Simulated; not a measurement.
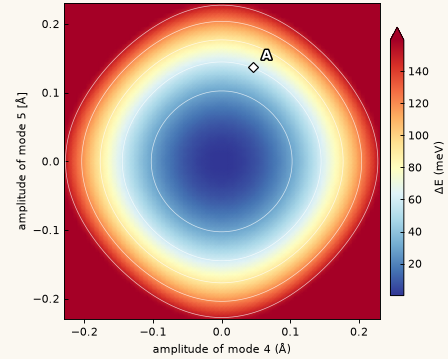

CaCl₂ (Fm-3m, No. 225; 3 atoms in the cell). 
- The energy is mapped over two normal modes frozen in (zone-centre modes of the 3-atom cell of this scan).
- Coordinates scanned: (1) amplitude of mode 4 (157 cm⁻¹), largest displacement; (2) amplitude of mode 5 (157 cm⁻¹), largest displacement.
- Nothing is relaxed (the cell and all other modes fixed).
- The scan uses an 11 × 11 grid; 21 points were computed and 100 follow by symmetry.
- Points are written as (first, second).
- All energies are given in meV per cell relative to the lowest grid point.
- Theory: DFT r2SCAN, scalar-relativistic, plane waves, PAW. Settings: cutoff 500 eV, k-mesh 6×6×6, gaussian smearing 0.05 eV, no spin polarisation.

In the figure: a smooth colour map with a few white contour lines, one colour for all values above the top of the scale, the point A. Between grid points the surface is interpolated.

Is A at rest? If not, where is it pushed?

Answer. A, at (0.046 Å, 0.138 Å), is not a stationary point. The computed force is 320 meV for each Å towards smaller values of the first coordinate and 810 meV for each Å towards smaller values of the second coordinate.

Time and hardware: the run behind this (3 atoms in its input) took 4.5 min of wall time on one thread of Arm Neoverse V2. The command was `dft run input.yaml --threads 1 --pin off --max-ram 2048MiB --backend cpu --events-out ev --progress --plain --runs-dir out`. The host was shared, and the program was a development build.
